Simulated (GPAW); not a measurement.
This input was run:

```python
from ase import Atoms
from ase.dft.bandgap import bandgap
from ase.io import write
from ase.units import GPa
from gpaw import GPAW, PW

atoms = Atoms(['Se', 'Zn', 'Zn', 'S'],
              cell=[[3.90928706, 0.0, 0.0],
                    [0.0, 3.90928706, 0.0],
                    [0.0, 0.0, 5.52211514]],
              scaled_positions=[[0.0, 0.0, 0.5],
                                [0.0, 0.5, 0.23693637],
                                [0.5, 0.0, 0.76306363],
                                [0.5, 0.5, 0.0]],
              pbc=True)

calc = GPAW(mode=PW(600),
            xc='LDA',
            kpts={'size': (6, 6, 4), 'gamma': True},
            occupations={'name': 'fermi-dirac', 'width': 0.05},
            nbands=31,
            convergence={'density': 1e-05, 'energy': 1e-05},
            maxiter=150,
            txt='gpaw.txt')
atoms.calc = calc
energy = atoms.get_potential_energy()
forces = atoms.get_forces()
stress = atoms.get_stress()
calc.write('gs.gpw')
write('result.traj', atoms)
print(f'Energy: {energy:.6f} eV')
print('Forces (eV/A):')
print(forces.round(4))
print('Stress (GPa):', (stress / GPa).round(3))
print('Fermi level:', round(calc.get_fermi_level(), 4), 'eV')
print(f'Gap: {bandgap(calc)[0]:.4f} eV, direct: {bandgap(calc, direct=True)[0]:.4f} eV')

path = atoms.cell.bandpath('GXMGZRAZ,XR,MA', npoints=100, eps=1e-4)
bs_calc = calc.fixed_density(kpts=path, symmetry='off', nbands=49,
                             convergence={'bands': 'CBM+6.0', 'eigenstates': 1e-6}, txt='bands.txt')
bs = bs_calc.band_structure()
bs.write('bs.json')
print(f'Gap on the path: {bandgap(bs_calc)[0]:.4f} eV')
```

System: Zn2SeS, space group P-4m2, 4 atoms in the cell.

Level of theory: LDA, the program's PAW data sets (release 1.2.1) made for this functional, no spin polarisation, no spin-orbit coupling, 6×6×4 k mesh, 600 eV cutoff, Fermi-Dirac smearing of 0.05 eV; code GPAW.

What does the calculation give for the electronic structure? The path is Γ–X–M–Γ–Z–R–A–Z|X–R|M–A.

A semiconductor. The gap along this path is 1.37 eV and direct: both edges lie at Γ. Two bands meet at the valence-band top at Γ: it is doubly degenerate (spin aside). The next level lies only 0.06 eV lower. The top valence band spans 2.7 eV and the lowest conduction band 4.0 eV. The direct gaps are 4.66 eV at X, 4.75 eV at Z and 3.12 eV at R.

Spin-orbit coupling is left out, which matters for Se. LDA, GGA and most meta-GGA functionals understate gaps. The cell is at −4 GPa in this functional. The cell comes from a database of computed structures, and whether it is the stable form of this composition wasn't checked.

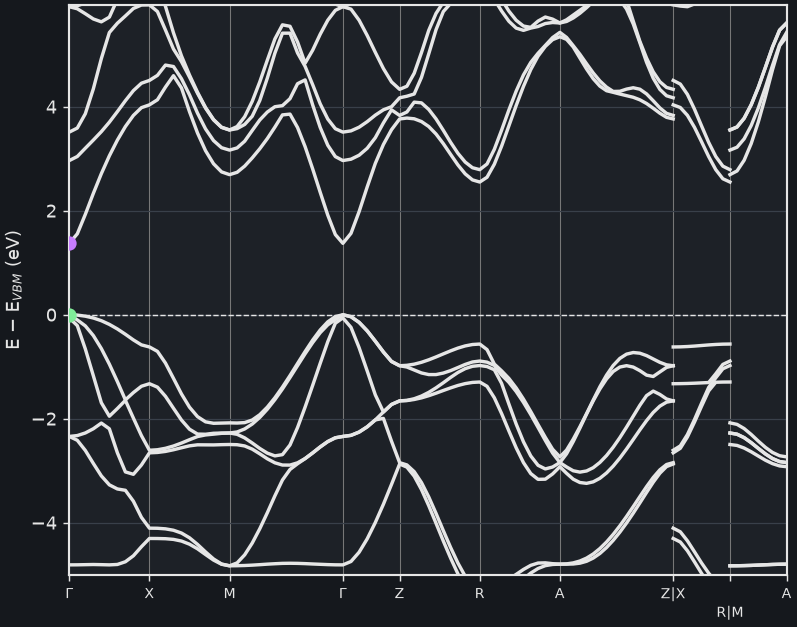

Band structure. Energies are counted from the top of the valence band.

The LDA band structure behind this (4 atoms in its input) needed 3.8 min on one thread of Intel Xeon Platinum 8259CL (Skylake/Cascade Lake). The host was shared, so the time is rough.
